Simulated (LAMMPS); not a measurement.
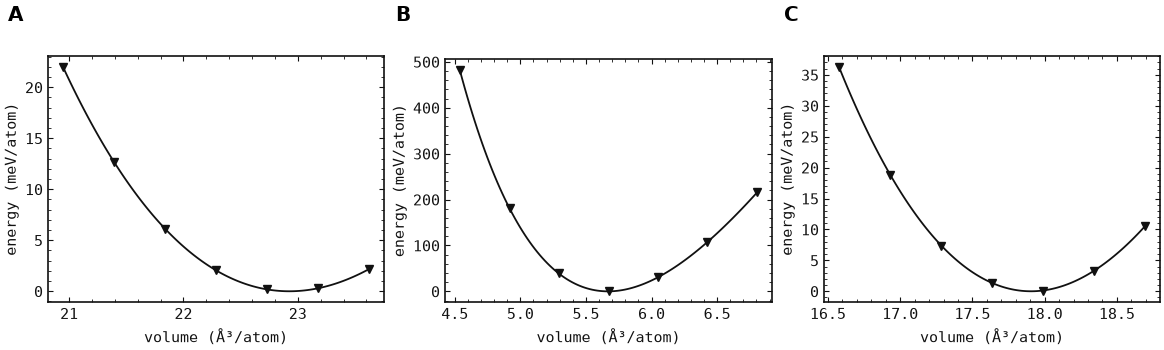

Each panel shows the energy against volume for one of these solids: C, P6_3/mmc (No. 194); Mg, Im-3m (No. 229); Ti, P6_3/mmc (No. 194).

Method: interatomic potential or force field; energies at scaled volumes of the given cell, shape and fractions fixed unless a setting frees them, counted from the fit's minimum, third-order Birch-Murnaghan fit (LAMMPS 22 Jul 2025 update 4).

Which panel belongs to which solid?

A is Mg (energy from 0.18 meV/atom to 21.95 meV/atom, V0 22.93 Å³/atom, B0 34.8 GPa); B is C (energy from 0 meV/atom to 483 meV/atom, V0 5.668 Å³/atom, B0 438 GPa); C is Ti (energy from 0.12 meV/atom to 36.23 meV/atom, V0 17.91 Å³/atom, B0 104 GPa).

For C, limits of the calculation: the atomic fractions, and in a volume scan the shape, are frozen while scaling, which makes layered, chain and framework solids too stiff.

For Ti, limits of the calculation: the atomic fractions, and in a volume scan the shape, are frozen while scaling, which makes layered, chain and framework solids too stiff.

Cost: 3 timed runs behind this needed 0.09 to 0.24 s of wall time each, on one thread of Arm Neoverse V1 or Arm Neoverse V2. Launch command of the longest: `lmp -in in.lammps -log none -nocite`. The hosts were shared with other jobs, which can slow a run.
